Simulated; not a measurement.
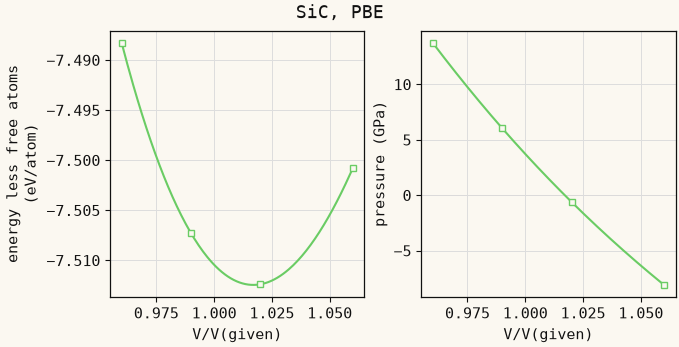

Plotted: energy less free atoms and pressure against V/V(given) for SiC, space group P6_3mc (No. 186).

Cell as given: a = 3.076 Å, b = 3.076 Å, c = 5.048 Å, α = 90.00°, β = 90.00°, γ = 120.00°; 4 atoms.

Calculation: periodic Kohn-Sham DFT of a crystal at fixed atoms, scaled to the stated factor times the given cell; pressure positive in compression, energy less spherical unpolarised free atoms. Level: PBE.

method all-electron LAPW; relativity scalar; k mesh 15×15×8; occupations Fermi–Dirac; smearing width 0.08 eV; basis error target 1 (meV/atom); nucleus Gaussian.

V(given) is 10.34 Å³/atom.

**Where does the curve of the energy less free atoms have its lowest point?**

The lowest computed point is at V/V(given) 1.02 (−7.5124 eV/atom).

**What does the pressure do across the range?**

It falls from 13.7 GPa at V/V(given) 0.96 to −8.1 GPa at 1.06, and changes sign near 1.02.

Note: the atomic fractions, and in a volume scan the shape, are frozen while scaling, which makes layered, chain and framework solids too stiff.

Timing: 4 timed runs behind this (inputs of 4 atoms) took 47 to 53 s of wall time each, on one thread of Intel Xeon Platinum 8488C (Sapphire Rapids). Launch command: `dft run input.yaml --threads 1 --pin off --max-ram 4096MiB --backend cpu --events-out ev --progress --plain --runs-dir out`. The hosts were shared, so the times are rough. The program was a development build.
